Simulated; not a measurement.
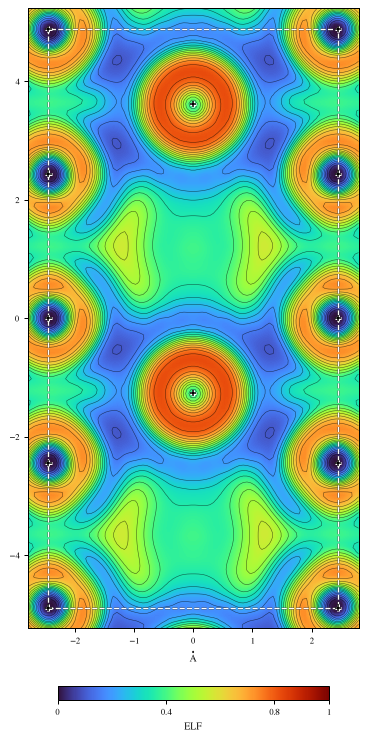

The ELF on a plane through atoms (crosses mark nuclei in the plane).

Theory: DFT PBE, scalar-relativistic, plane waves, PAW.

Candidates:
A. Hf₃N₄, a = 6.73 Å, b = 6.73 Å, c = 6.73 Å, α = 90.00°, β = 90.00°, γ = 90.00°. Space group I-43d.
B. W₃O, a = 4.88 Å, b = 6.91 Å, c = 6.91 Å, α = 90.00°, β = 90.00°, γ = 90.00°. Space group Ama2; a cell that goes back to a database of computed crystals (as listed there, or changed since), not necessarily the ambient phase; not relaxed (largest force 0.3 eV/Å).

Question: Which candidate gave the map?

Answer: Candidate B: W₃O on the (011) plane of the conventional cell, which holds W and O. W–W (2.44 Å): the ELF is about 0.40 at the midpoint. W–O (2.71 Å): the ELF is about 0.10 at the midpoint: no localised pair shows between them.

Cost: of two timed runs behind this (PBE single point; inputs of 8 to 14 atoms), the shorter took 69 s of wall time and the longer 84 s, on 2 to 4 threads of Intel Xeon at 2.5 GHz (Skylake/Cascade Lake). The hosts were shared with other jobs. The program was a development build.
